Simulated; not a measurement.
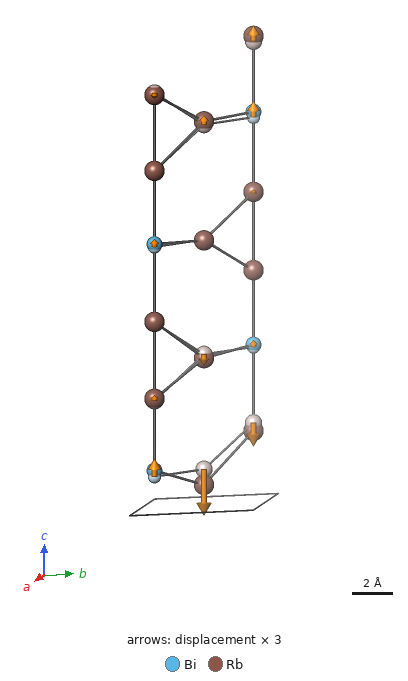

A relaxation of a slab of composition Rb3Bi (cut from the P6_3/mmc phase). The starting structure is drawn faded, the final one solid; orange arrows show the displacements, magnified 3 times.

A ball-and-stick model of the cell of the calculation, outlined in the plane, without the vacuum (origin shifted), seen slightly off an axis.

The slab is the (0 0 1) face of Rb3Bi.

Computed with DFT PBE, scalar-relativistic, plane waves, PAW.

Input
```yaml
crystal:
  lattice:
    - [6.5382090886, 0.0, 0.0]
    - [-3.2691045443, 5.662255166, 0.0]
    - [0.0, 0.0, 36.2200515298]
  atoms:
    - { symbol: Bi, position: [0.3333333333, 0.6666666667, 0.2070676237] }
    - { symbol: Rb, position: [0.0, 0.0, 0.2070676237] }
    - { symbol: Rb, position: [0.6666666667, 0.3333333333, 0.2614010866] }
    - { symbol: Rb, position: [0.3333333333, 0.6666666667, 0.3127837147] }
    - { symbol: Bi, position: [0.6666666667, 0.3333333333, 0.3671171776] }
    - { symbol: Rb, position: [0.0, 0.0, 0.3671171776] }
    - { symbol: Rb, position: [0.3333333333, 0.6666666667, 0.4214506405] }
    - { symbol: Rb, position: [0.6666666667, 0.3333333333, 0.4728332686] }
    - { symbol: Bi, position: [0.3333333333, 0.6666666667, 0.5271667314] }
    - { symbol: Rb, position: [0.0, 0.0, 0.5271667314] }
    - { symbol: Rb, position: [0.6666666667, 0.3333333333, 0.5815001943] }
    - { symbol: Rb, position: [0.3333333333, 0.6666666667, 0.6328828224] }
    - { symbol: Bi, position: [0.6666666667, 0.3333333333, 0.6872162853] }
    - { symbol: Rb, position: [0.0, 0.0, 0.6872162853] }
    - { symbol: Rb, position: [0.3333333333, 0.6666666667, 0.7415497482] }
    - { symbol: Rb, position: [0.6666666667, 0.3333333333, 0.7929323763] }
basis:
  ecutwfc: 420
kpoints:
  mp_grid: { grid: [6, 6, 1] }
hamiltonian:
  xc: pbe
scf:
  occupations: { method: gaussian, width: 0.1 }
output:
  forces: true
  eigenvalues: true
relax:
  adjacent_minimum: "off"
  f_tol: 0.02
  max_steps: 60
efield:
  axis: 3
  dipole_correction: true
  ramp_width: 0.04
```

Command:
```bash
dft run input.yaml --threads 4 --pin off --max-ram 10240MiB --backend cpu --events-out ev --progress --plain --runs-dir out
```

### Which element moves most?

Rubidium: up to 0.79 Å, against 0.31 Å for bismuth.

### Describe the change and its energy.

Over 6 geometry steps the energy falls by 0.362 eV per cell of the calculation. Largest force component: 0.58 eV/Å at the start, 0.0039 eV/Å at the end. The atom that moves furthest relative to the layer's centre is Rb2 (0.79 Å along the normal (−c)). By element the largest moves are Rb 0.79 Å, Bi 0.31 Å. The cell stays as it was. Among the contacts that change: Rb3–Bi5 3.829 → 4.352 Å, Bi1–Rb3 4.257 → 3.978 Å, Rb3–Rb4 4.209 → 4.455 Å, Rb11–Bi13 3.829 → 4.045 Å. Bond angles that change, for instance: Bi1–Rb2–Rb3 152.5° → 131.9°, Bi1–Rb2–Bi1 120.0° → 112.5°, Bi1–Rb2–Rb3 63.7° → 56.3°.

Cost: the PBE relaxation behind this (16 atoms in its input) took 4.9 min on 4 threads of Intel Xeon at 2.7 GHz, with a peak memory of 3 GiB. The host was shared with other jobs. The program was a development build.
